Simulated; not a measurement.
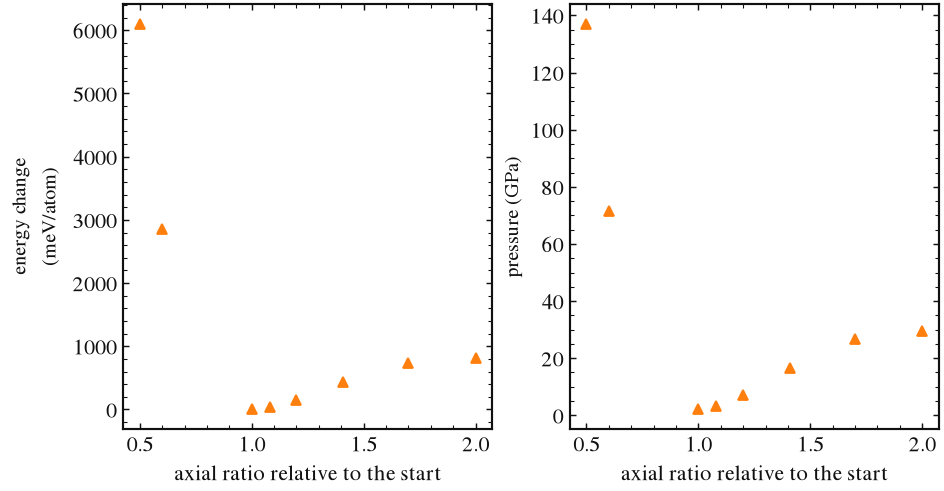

The plot gives the computed energy change and pressure against relative axial ratio for AlNi, space group Pm-3m (No. 221).

The given structure:
```yaml
crystal:
  lattice:
    - [2.88100, 0.00000, 0.00000]
    - [0.00000, 2.88100, 0.00000]
    - [0.00000, 0.00000, 2.88100]
  atoms:
    - { symbol: Al, position: [0.00000, 0.00000, 0.00000] }
    - { symbol: Ni, position: [0.50000, 0.50000, 0.50000] }
```

How it was computed, with an electronic-structure code: deformation of a crystal at fixed volume, lengths along the axis scaled against those across it, fractional coordinates fixed, by plane-wave density functional theory with PAW datasets, free energies less that of the undisturbed cell, pressure positive in compression; scalar-relativistic. Level: PBE, no spin polarisation.

```json
{"setting": "wave cutoff", "value": "420 eV"}
{"setting": "k mesh", "value": "18×18×18"}
{"setting": "occupations", "value": "Gaussian"}
{"setting": "smearing width", "value": "0.15 eV"}
{"setting": "k shift", "value": "(0, 0, 0) (mesh steps)"}
{"setting": "start", "value": "as given"}
{"setting": "path", "value": "trigonal"}
{"setting": "axis direction", "value": "(0.5774, 0.5774, 0.5774) (Cartesian unit vector)"}
```

The points at relative axial ratio 0.71, 0.85 and 0.93 are left out of the plot. What values does the calculation give there?

| axial ratio relative to the start | energy change (meV/atom) | pressure (GPa) |
| --- | --- | --- |
| 0.71 | 1091 | 31 |
| 0.85 | 199 | 8 |
| 0.93 | 36 | 3 |

Limits of the calculation: atoms far too close at some points of the scan; no spin polarisation, a magnetic state may lie lower; reference crystal is not relaxed.

Cost: 11 of the runs behind this (PBE single point; inputs of 2 atoms) took 11 to 33 s of wall time each (median 23 s), on one thread of Intel Xeon at 2.5 GHz (Skylake/Cascade Lake). Launch command: `dft run input.yaml --threads 1 --pin off --max-ram 2560MiB --backend cpu --events-out ev --progress --plain --runs-dir out`. The hosts were shared with other jobs. The program was a development build.
